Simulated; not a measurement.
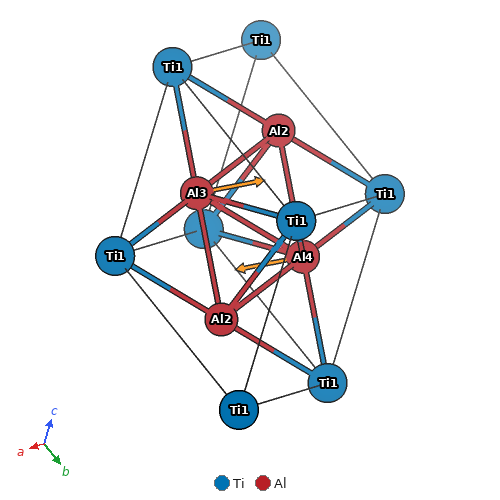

The system is TiAl3 (I4/mmm, No. 139; 4 atoms in the cell); the picture shows the reference structure; orange arrows give the pattern of the mode. 
- The energy is mapped over a normal mode and a strain (zone-centre modes of the 4-atom cell of this scan) (x along [1 0 0], y along [0 1 0], z along [0 0 1] of the conventional cell).
- Coordinates scanned: (1) amplitude of mode 9 (343 cm⁻¹), largest displacement in the unstrained cell; (2) strain +e along z and -e/2 along x and y.
- Nothing is relaxed (the pattern is fixed in fractional coordinates).
- The grid has 7 × 7 points; 28 points were computed and 21 follow by symmetry.
- Points are written as (first, second).
- All energies are given in meV per cell relative to the lowest grid point.
- Theory: DFT PBEsol, scalar-relativistic, plane waves, PAW. Settings: cutoff 520 eV, k-mesh 14×14×14, gaussian smearing 0.15 eV, no spin polarisation.

Its coordinates:

```xyz
4
Lattice="-1.9076 1.9076 4.2766 1.9076 -1.9076 4.2766 1.9076 1.9076 -4.2766" Properties=species:S:1:pos:R:3 pbc="T T T"
Ti    0.0000    0.0000    0.0000
Al    0.0000    0.0000    4.2766
Al    0.0000    1.9076    2.1383
Al    1.9076    0.0000    2.1383
```

The input of one point:

```yaml
crystal:
  lattice:
    - [-1.9075708801, 1.9075708801, 4.2765669297]
    - [1.9075708801, -1.9075708801, 4.2765669297]
    - [1.9075708801, 1.9075708801, -4.2765669297]
  atoms:
    - { symbol: Ti, position: [0.0, 0.0, 0.0] }
    - { symbol: Al, position: [0.5, 0.5, 0.0] }
    - { symbol: Al, position: [0.75, 0.25, 0.5] }
    - { symbol: Al, position: [0.25, 0.75, 0.5] }
basis:
  ecutwfc: 520.0
kpoints:
  mp_grid: { grid: [14, 14, 14] }
hamiltonian:
  xc: pbesol
  pseudopotentials: { kind: paw, paw: { folder: soft_1 } }
scf:
  occupations: { method: gaussian, width: 0.15 }
output:
  forces: true
  stress: true
  eigenvalues: true
```

Range: amplitude of mode 9 (343 cm⁻¹), largest displacement in the unstrained cell from −0.113 to 0.113 Å; strain +e along z and -e/2 along x and y from −7.00 to 7.00 %.

Question: What will the energy surface look like?

Answer: The lowest grid point is at (0.000 Å, 0.00 %). No other kind of well shows on this grid. The highest grid point, (−0.113 Å, 7.00 %), lies 464 meV above the lowest.

```tsv
second ↓, first →	−0.113	−0.075	−0.038	0.000	0.038	0.075	0.113
7.00	464	361	299	278	299	361	464
4.67	296	200	143	124	143	200	296
2.33	192	102	49	31	49	102	192
0.00	150	66	17	0	17	66	150
−2.33	168	90	44	28	44	90	168
−4.67	243	171	127	113	127	171	243
−7.00	371	303	263	250	263	303	371
```

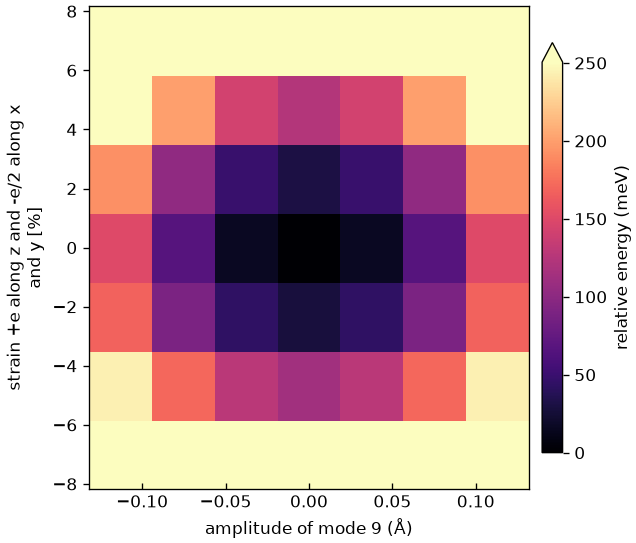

Drawn: one coloured cell a grid point, one colour for all values above the top of the scale.

The whole map (28 points run) took 21 min on 2 threads of Arm Neoverse N1, with other jobs on the host.
